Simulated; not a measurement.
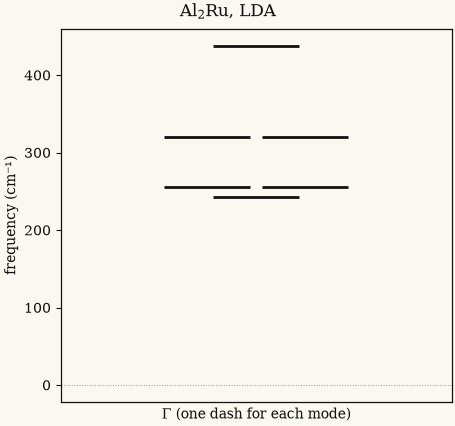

Plotted: zone-centre optical phonon frequencies (the three acoustic modes are left out) for Al₂Ru, space group I4/mmm (No. 139).

Starting cell:
```cif
data_structure
_symmetry_space_group_name_H-M 'P 1'
_symmetry_Int_Tables_number 1
_cell_length_a 4.7457
_cell_length_b 4.7457
_cell_length_c 4.7457
_cell_angle_alpha 141.598
_cell_angle_beta 141.598
_cell_angle_gamma 55.434
_cell_volume 40.94
loop_
_atom_site_label
_atom_site_type_symbol
_atom_site_fract_x
_atom_site_fract_y
_atom_site_fract_z
_atom_site_occupancy
Al1 Al 0.65844 0.65844 0.00000 1
Al2 Al 0.34156 0.34156 0.00000 1
Ru1 Ru 0.00000 0.00000 0.00000 1
```

Method: harmonic phonon frequencies at the zone centre with atoms at rest in the given cell, without the long-range term of polar modes, the three translations left out, imaginary frequencies are negative; plane waves with PAW datasets, Γ-centred k mesh. Level: LDA, no spin polarisation.

wave cutoff 420 eV; k mesh 18×18×18; occupations Fermi–Dirac; smearing width 0.15 eV; volume relative to the relaxed cell 1.02; phonon method linear response.

This calculation gives: highest mode 437.8 cm⁻¹ and lowest optical mode 242.8 cm⁻¹.

Now the cell is compressed by 8.5 % in volume, to 12.48 Å³/atom. The second calculation uses k mesh 20×20×20. How do these quantities change?

The highest mode rises from 437.8 to 491.0 cm⁻¹ (+12 %) and the lowest optical mode rises from 242.8 to 294.6 cm⁻¹ (+21 %). The shift of the highest mode amounts to a Grüneisen parameter of 1.29.

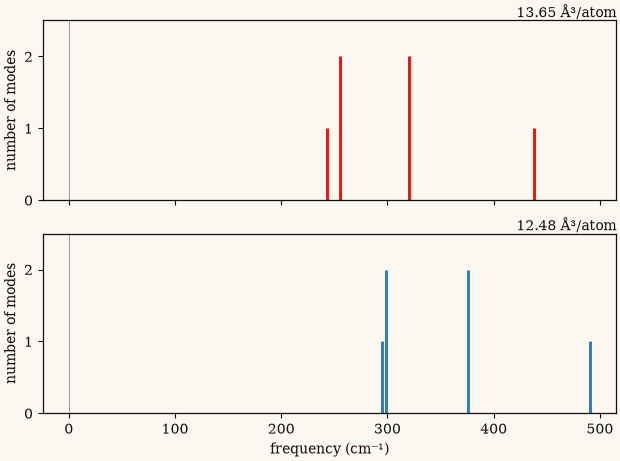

The two results together.

For both, limits of the calculation: metal sensitive to the k mesh.

Run times: of two timed runs behind this (LDA phonon), the shorter took 92 s of wall time and the longer 2.1 min, on one thread of AMD EPYC 9R45 (Zen 5). Launch command: `dft run input.yaml --threads 1 --pin off --max-ram 3072MiB --backend cpu --events-out ev --progress --plain --runs-dir out`. The hosts were shared, and the program was a development build.
